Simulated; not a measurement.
# Run report: BAs, geometry relaxation (part 5 of 5)

Continued. System: BAs (16 atoms in the cell). Method: DFT PBE, scalar-relativistic, plane waves, PAW, spin-polarised; cutoff 420 eV, 1×1×4 k-mesh, Gaussian smearing of 0.05 eV, collinear spins. The structure derives from an entry of the Crystallography Open Database. It belongs to a series of runs on one base structure; here: wire along [1 1 1], 16 atoms a period.

Geometry of the input (Å; fractional positions):
```
12.9000  0.0000  0.0000
0.0000  12.7000  0.0000
0.0000  0.0000  8.3291
B  0.5761  0.5000  0.0000
As 0.6522  0.6339  0.0833
As 0.5000  0.3661  0.4167
As 0.3478  0.6339  0.7500
B  0.4239  0.5000  0.3333
As 0.6522  0.3661  0.0833
As 0.5000  0.6339  0.4167
As 0.3478  0.3661  0.7500
B  0.3478  0.3661  0.0000
B  0.6522  0.3661  0.3333
B  0.5000  0.6339  0.6667
As 0.4239  0.5000  0.0833
B  0.3478  0.6339  0.0000
B  0.6522  0.6339  0.3333
B  0.5000  0.3661  0.6667
As 0.5761  0.5000  0.7500
```

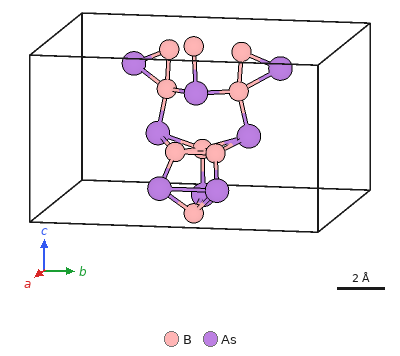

The geometry at step 19 of the log (ball-and-stick view of the cell of the calculation, with the vacuum cut short, seen slightly off an axis).

## Trajectory as extended XYZ, continued
```
16
Lattice="12.9000 0.0000 0.0000 0.0000 12.7000 0.0000 0.0000 0.0000 7.2566" Properties=species:S:1:pos:R:3:forces:R:3 step=16 energy=-40086.18467 pressure_GPa=0.15 accepted=F
B     7.8427    6.3500   -0.1792   -0.2036   0.0000   0.3995
As    8.9534    7.6082    1.1337    0.1167   0.1439  -0.1777
As    5.7301    4.3396    2.9750    0.1418   0.1186  -0.0771
As    4.8960    9.5850    5.9019    0.0138   0.1716  -0.1726
B     5.9202    6.3500    2.4237    0.0458   0.0000  -0.6464
As    8.9534    5.0918    1.1337    0.1167  -0.1439  -0.1777
As    5.7301    8.3604    2.9750    0.1418  -0.1186  -0.0771
As    4.8960    3.1150    5.9019    0.0138  -0.1716  -0.1726
B     5.3064    4.7641   -0.6942   -0.0160   0.2054   0.3356
B     7.4743    5.5201    2.5053   -0.3296  -1.2965   0.1459
B     5.8238    7.9467    4.9536    0.0305   0.0987  -0.2903
As    5.8432    6.3500    0.3532   -0.1122   0.0000   0.2258
B     5.3064    7.9359   -0.6942   -0.0160  -0.2054   0.3356
B     7.4743    7.1799    2.5053   -0.3296   1.2965   0.1459
B     5.8238    4.7533    4.9536    0.0305  -0.0987  -0.2903
As    7.2259    6.3500    4.9722    0.3555   0.0000   0.4936
16
Lattice="12.9000 0.0000 0.0000 0.0000 12.7000 0.0000 0.0000 0.0000 7.3552" Properties=species:S:1:pos:R:3:forces:R:3 step=17 energy=-40086.32401 pressure_GPa=0.04
B     7.7786    6.3500   -0.0772    0.0283   0.0000   0.0510
As    8.9399    7.6204    1.1486   -0.0049  -0.0282  -0.0520
As    5.7490    4.3469    3.0326   -0.0544  -0.0429   0.0689
As    4.8997    9.5432    5.9025   -0.0762   0.2714  -0.0878
B     5.9218    6.3500    2.4374    0.0207   0.0000  -0.1467
As    8.9399    5.0796    1.1486   -0.0049   0.0282  -0.0520
As    5.7490    8.3531    3.0326   -0.0544   0.0429   0.0689
As    4.8997    3.1568    5.9025   -0.0762  -0.2714  -0.0878
B     5.2990    4.7724   -0.7112    0.0911   0.1505   0.0850
B     7.4440    5.4564    2.5003    0.0437   0.0832   0.0474
B     5.8786    7.9182    5.0161   -0.0215   0.0374   0.0284
As    5.7667    6.3500    0.3870   -0.0047   0.0000   0.0691
B     5.2990    7.9276   -0.7112    0.0911  -0.1505   0.0850
B     7.4440    7.2436    2.5003    0.0437  -0.0832   0.0474
B     5.8786    4.7818    5.0161   -0.0215  -0.0374   0.0284
As    7.3124    6.3500    5.1545    0.0003   0.0000  -0.1528
16
Lattice="12.9000 0.0000 0.0000 0.0000 12.7000 0.0000 0.0000 0.0000 7.3128" Properties=species:S:1:pos:R:3:forces:R:3 step=19 energy=-40086.33888 pressure_GPa=-0.00
B     7.7761    6.3500   -0.0923    0.0507   0.0000   0.0402
As    8.9345    7.6177    1.1380    0.0087  -0.0026  -0.0102
As    5.7321    4.3438    3.0087   -0.0034  -0.0142  -0.0136
As    4.9258    9.5799    5.8824    0.0219  -0.0130   0.0186
B     5.9244    6.3500    2.4162   -0.0130   0.0000  -0.0576
As    8.9345    5.0823    1.1380    0.0087   0.0026  -0.0102
As    5.7321    8.3562    3.0087   -0.0034   0.0142  -0.0136
As    4.9258    3.1202    5.8824    0.0219   0.0130   0.0186
B     5.3083    4.7562   -0.6963    0.0160  -0.0425  -0.0704
B     7.4441    5.4613    2.5067    0.0103   0.0174  -0.0105
B     5.8717    7.9341    4.9849   -0.0391  -0.0020   0.0687
As    5.7682    6.3500    0.3797   -0.0027   0.0000  -0.0336
B     5.3083    7.9438   -0.6963    0.0160   0.0425  -0.0704
B     7.4441    7.2387    2.5067    0.0103  -0.0174  -0.0105
B     5.8717    4.7659    4.9849   -0.0391   0.0020   0.0687
As    7.2985    6.3500    5.0867   -0.0639   0.0000   0.0858
16
Lattice="12.9000 0.0000 0.0000 0.0000 12.7000 0.0000 0.0000 0.0000 7.3004" Properties=species:S:1:pos:R:3:forces:R:3 step=21 energy=-40086.33788 pressure_GPa=0.01 accepted=F
B     7.7609    6.3500   -0.0997   -0.0832   0.0000   0.1377
As    8.9192    7.6168    1.1217    0.0353   0.0358   0.0325
As    5.7259    4.3435    2.9990    0.0231   0.0100   0.0327
As    4.9873    9.6168    5.8909    0.0031  -0.0019   0.0076
B     5.9258    6.3500    2.4030   -0.0735   0.0000   0.0240
As    8.9192    5.0832    1.1217    0.0353  -0.0358   0.0325
As    5.7259    8.3565    2.9990    0.0231  -0.0100   0.0327
As    4.9873    3.0832    5.8909    0.0031   0.0019   0.0076
B     5.3092    4.7429   -0.6992   -0.0018  -0.0126   0.0162
B     7.4436    5.4671    2.5117   -0.0152  -0.0603  -0.0709
B     5.8655    7.9442    4.9761   -0.0135   0.0066  -0.0391
As    5.7337    6.3500    0.3710    0.1526   0.0000   0.0164
B     5.3092    7.9571   -0.6992   -0.0018   0.0126   0.0162
B     7.4436    7.2329    2.5117   -0.0152   0.0603  -0.0709
B     5.8655    4.7558    4.9761   -0.0135  -0.0066  -0.0391
As    7.2784    6.3500    5.0940   -0.0577   0.0000  -0.1360
16
Lattice="12.9000 0.0000 0.0000 0.0000 12.7000 0.0000 0.0000 0.0000 7.3028" Properties=species:S:1:pos:R:3:forces:R:3 step=23 energy=-40086.33387 pressure_GPa=-0.00
B     7.7714    6.3500   -0.0900   -0.0042   0.0000   0.0007
As    8.9300    7.6174    1.1363   -0.0024   0.0042  -0.0008
As    5.7227    4.3427    2.9990   -0.0096  -0.0033   0.0017
As    4.9728    9.6093    5.8914    0.0067  -0.0052   0.0061
B     5.9152    6.3500    2.4031   -0.0013   0.0000   0.0056
As    8.9300    5.0826    1.1363   -0.0024  -0.0042  -0.0008
As    5.7227    8.3573    2.9990   -0.0096   0.0033   0.0017
As    4.9728    3.0907    5.8914    0.0067   0.0052   0.0061
B     5.3156    4.7448   -0.6981    0.0002   0.0017   0.0062
B     7.4360    5.4643    2.5034    0.0061   0.0008  -0.0033
B     5.8630    7.9445    4.9755   -0.0047   0.0033  -0.0110
As    5.7557    6.3500    0.3708    0.0008   0.0000  -0.0008
B     5.3156    7.9552   -0.6981    0.0002  -0.0017   0.0062
B     7.4360    7.2357    2.5034    0.0061  -0.0008  -0.0033
B     5.8630    4.7555    4.9755   -0.0047  -0.0033  -0.0110
As    7.2773    6.3500    5.0836    0.0121   0.0000  -0.0032
```

## Results in brief

- outcome: converged
- electrons treated: 144
- free energy: −40086.3339 eV
- Fermi energy: −1.931 eV
- gap on the k-point mesh: 1.16 eV
- net moment of the cell: 0.00 μB
- integrated absolute moment: 0.00 μB
- final volume: 1196.42 Å³
- largest force (length of the vector) at the end: 0.012 eV/Å
- hardware: 4 threads of AMD EPYC (Zen 3), 192 GiB of memory available, shared host
- wall time: 18 min (CPU time 64 min)
- peak memory: 2.5 GiB

The program warns: starting moments were lost or changed; the exchange-correlation potential is rough where the density is thin.
